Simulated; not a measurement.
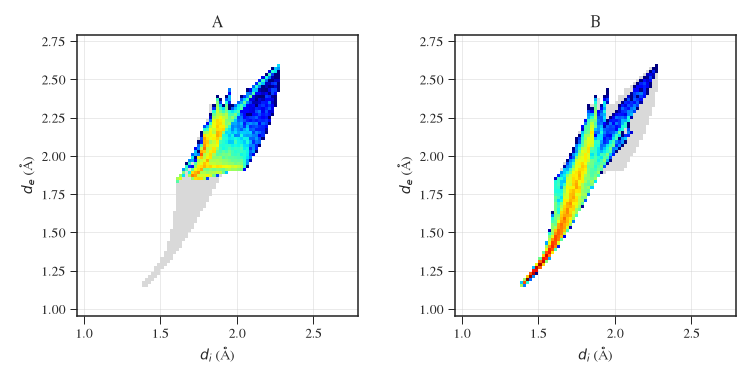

Fingerprint plots of the Hirshfeld surface computed for one Te2 unit (covalently bonded non-metal atoms) in CoTe2 (Pnnm), each panel colouring one kind of contact over the whole plot in grey. The kinds are Te···Co, Te···Te, in shuffled order.

The surface is where the fragment's share of the procrystal density (the sum of the densities of spherically averaged neutral Hartree-Fock atoms) equals one half. d_i and d_e are the distances from the surface to the nearest nucleus inside and outside. From Rb on the atoms have core potentials, so only their outer electrons count.

Origin of the cell: a calculation's input that goes back to an entry of the Crystallography Open Database (an earlier step may have relaxed or displaced it).

```cif
data_structure
_symmetry_space_group_name_H-M 'P 1'
_symmetry_Int_Tables_number 1
_cell_length_a 5.3010
_cell_length_b 6.2980
_cell_length_c 3.8820
_cell_angle_alpha 90.000
_cell_angle_beta 90.000
_cell_angle_gamma 90.000
_cell_volume 129.60
loop_
_atom_site_label
_atom_site_type_symbol
_atom_site_fract_x
_atom_site_fract_y
_atom_site_fract_z
_atom_site_occupancy
Co1 Co 0.00000 0.00000 0.00000 1
Co2 Co 0.50000 0.50000 0.50000 1
Te1 Te 0.22000 0.36000 0.00000 1
Te2 Te 0.28000 0.86000 0.50000 1
Te3 Te 0.78000 0.64000 0.00000 1
Te4 Te 0.72000 0.14000 0.50000 1
```

Which panel shows which contact, and what share of the surface does each take?

A: Te···Te, 35 % of the area, smallest d_i + d_e about 3.5 Å. B: Te···Co, 65 % of the area, smallest d_i + d_e about 2.5 Å.

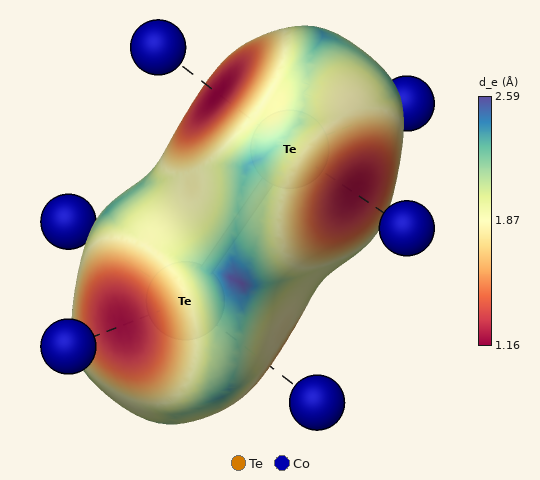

Hirshfeld surface computed for one Te2 unit (covalently bonded non-metal atoms) in CoTe₂ (Pnnm), coloured by d_e. Dashed lines lead to the closest neighbours outside.

Cost: the run behind this (6 atoms in its input) was stopped at its time limit after 40 min of wall time on 2 threads (processor not recorded). The program was a development build.
